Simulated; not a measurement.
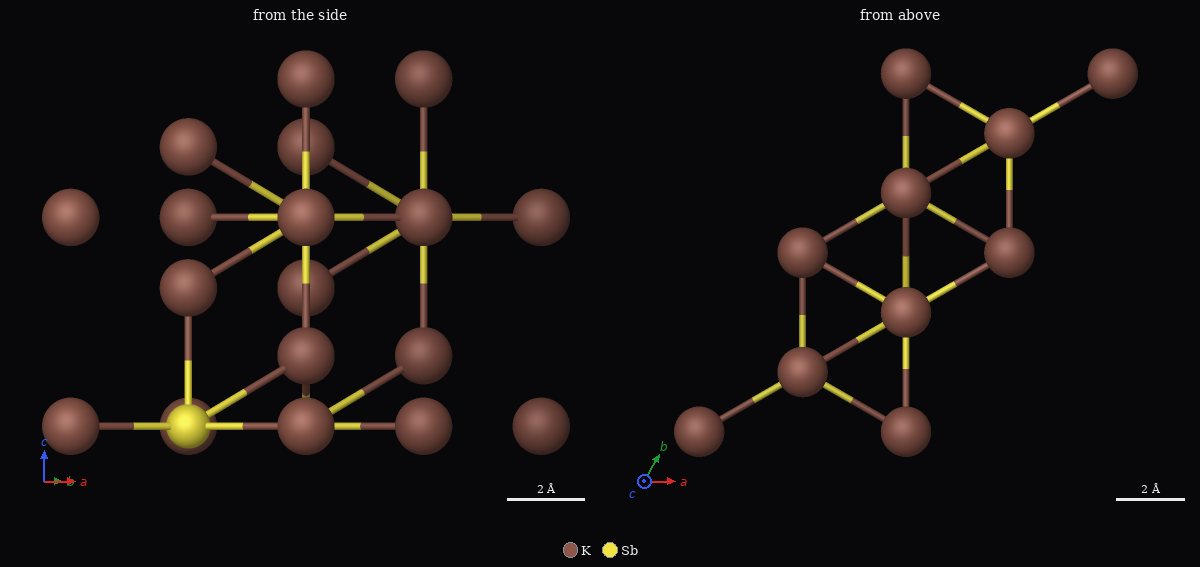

A ball-and-stick picture of a periodic slab, seen from the side and from above. The surface normal points up in side views; the vacuum is left out. 1×2 cells are drawn in the plane, with atoms at the edges repeated.

The cell holds 6 K, 2 Sb.

Q: What do the upper and lower surfaces expose?

A: The top face ends in K, the bottom face in K and Sb. The faces differ, so the slab can carry a dipole.

Q: Give the thickness from the bottom atom to the top atom.

A: About 9 Å from the lowest to the highest atom.

Q: How are the atomic planes stacked?

A: Six planes: K / K / KSb / K / K / KSb.

The cell started as a structure as deposited in the Crystallography Open Database. The crystal was then opened or pressed together across a cut. It was run through an electronic-structure code as a DFT input.

At this level of theory the run's own cell isn't at rest (forces up to 0.6 eV/Å), so its distances can differ from those at equilibrium, the more so the softer the solid.

Run time: the PBE single point behind this (8 atoms in its input) needed 35 s (wall time) on 2 threads of Arm Neoverse V2, with a peak memory of 0.82 GiB. The host was shared, and the program was a development build.
